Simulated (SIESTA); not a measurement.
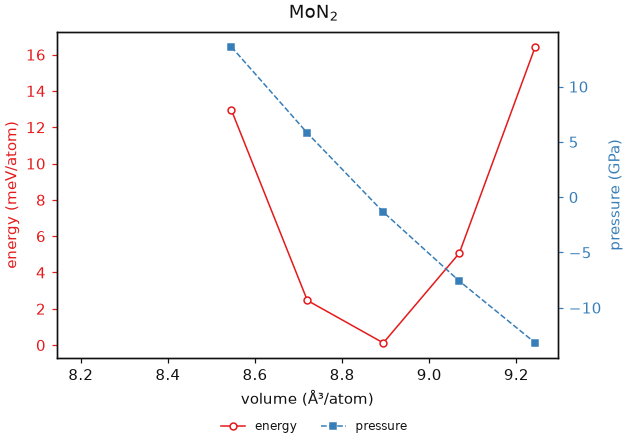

The picture above shows the energy and pressure against volume for MoN₂, space group P4/mbm (No. 127).

The given structure:
```cif
data_structure
_symmetry_space_group_name_H-M 'P 1'
_symmetry_Int_Tables_number 1
_cell_length_a 4.3481
_cell_length_b 4.3481
_cell_length_c 2.7675
_cell_angle_alpha 90.000
_cell_angle_beta 90.000
_cell_angle_gamma 90.000
_cell_volume 52.32
loop_
_atom_site_label
_atom_site_type_symbol
_atom_site_fract_x
_atom_site_fract_y
_atom_site_fract_z
_atom_site_occupancy
Mo1 Mo 0.00000 0.00000 0.00000 1
Mo2 Mo 0.50000 0.50000 0.00000 1
N1 N 0.61165 0.88835 0.50000 1
N2 N 0.38835 0.11165 0.50000 1
N3 N 0.11165 0.61165 0.50000 1
N4 N 0.88835 0.38835 0.50000 1
```

Method: DFT in numerical atomic orbitals with pseudopotentials, no spin polarisation; energies at scaled volumes of the given cell, shape and fractions fixed, counted from the fit's minimum, third-order Birch-Murnaghan fit (SIESTA 5.4.2). Level: PBE.

k mesh 6×6×10; occupations Fermi–Dirac; smearing width 0.05 eV; potentials PseudoDojo 0.4 standard, converted to PSML, two zetas on semicore shells; program settings basis DZP, mesh cutoff 800 Ry.

The points at volume 8.1969 Å³/atom and 8.3713 Å³/atom are left out of the plot. What values does the calculation give there?

| volume (Å³/atom) | energy (meV/atom) | pressure (GPa) |
| --- | --- | --- |
| 8.1969 | 61.44 | 31.75 |
| 8.3713 | 32.28 | 22.08 |

Limits of the calculation: mulliken charges of long orbitals; the atomic fractions, and in a volume scan the shape, are frozen while scaling, which makes layered, chain and framework solids too stiff.

The PBE equation of state behind this (6 atoms in its input) needed 21 min on one thread of Arm Neoverse V2. The host was shared with other jobs, which can slow a run.
